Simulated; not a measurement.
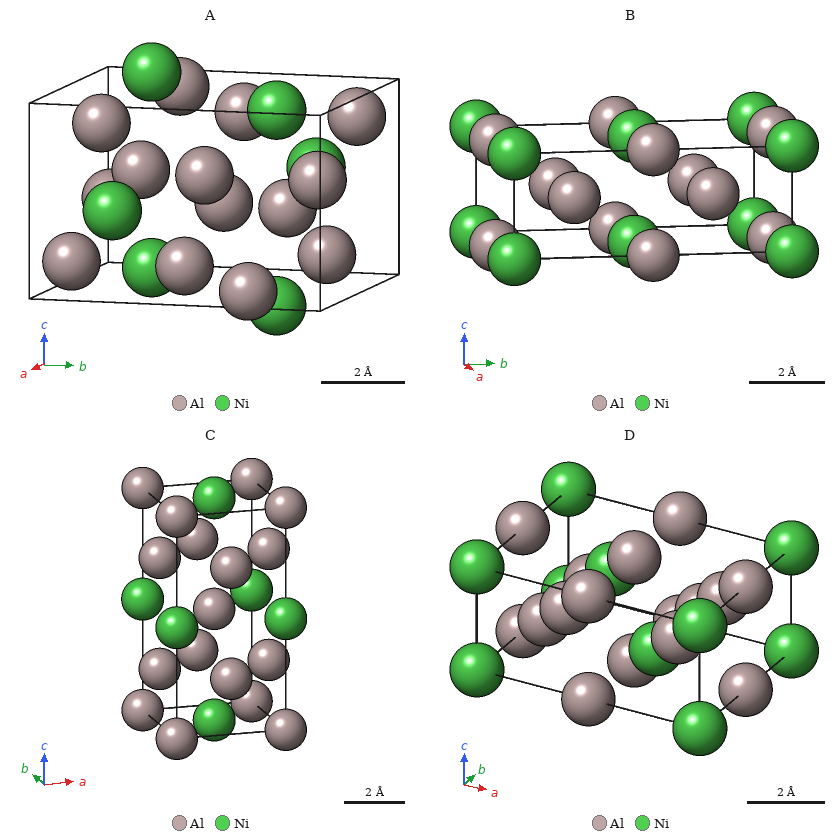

Four structures of Al3Ni, each relaxed to rest (conventional cells in solid outline, small ones repeated, each panel with its own scale). Method: DFT PBE, scalar-relativistic, plane waves, PAW, without spin polarisation (spin-restricted runs, not always the ground states).

Name the structure in each panel.

A: 16 atoms a cell on a primitive orthorhombic lattice, Pnma; B: 8 atoms a cell on a base-centred orthorhombic lattice, Cmmm; C: 8 atoms a cell on a body-centred tetragonal lattice, I4/mmm; D: 12 atoms a cell on a rhombohedral (trigonal R) lattice, R-3m.

Rank them by energy, lowest first.

A, then C (+194 meV/atom), B (+204 meV/atom) and D (+338 meV/atom), energies at zero smearing.

Collect the results in a table.

| panel | structure | E − E(lowest) (meV/atom) | volume (Å³/atom) | gap (eV) |
| --- | --- | --- | --- | --- |
| A | Pnma | 0 | 14.7 | metal |
| C | I4/mmm | 194 | 14.2 | metal |
| B | Cmmm | 204 | 14.3 | metal |
| D | R-3m | 338 | 14.4 | metal |

Some of these may be structure types tried for this composition rather than known phases, and the most stable form need not be among them. Gaps are taken on the k-mesh, the band path or extra points of each run.

Cost: 4 timed runs behind this (PBE cell relaxation; inputs of 4 to 16 atoms) needed 3 to 10 min of wall time each, on 1 to 4 threads of Intel Xeon Platinum 8259CL (Skylake/Cascade Lake) or Intel Xeon at 2.5 GHz (Skylake/Cascade Lake). The hosts were shared with other jobs. The program was a development build.
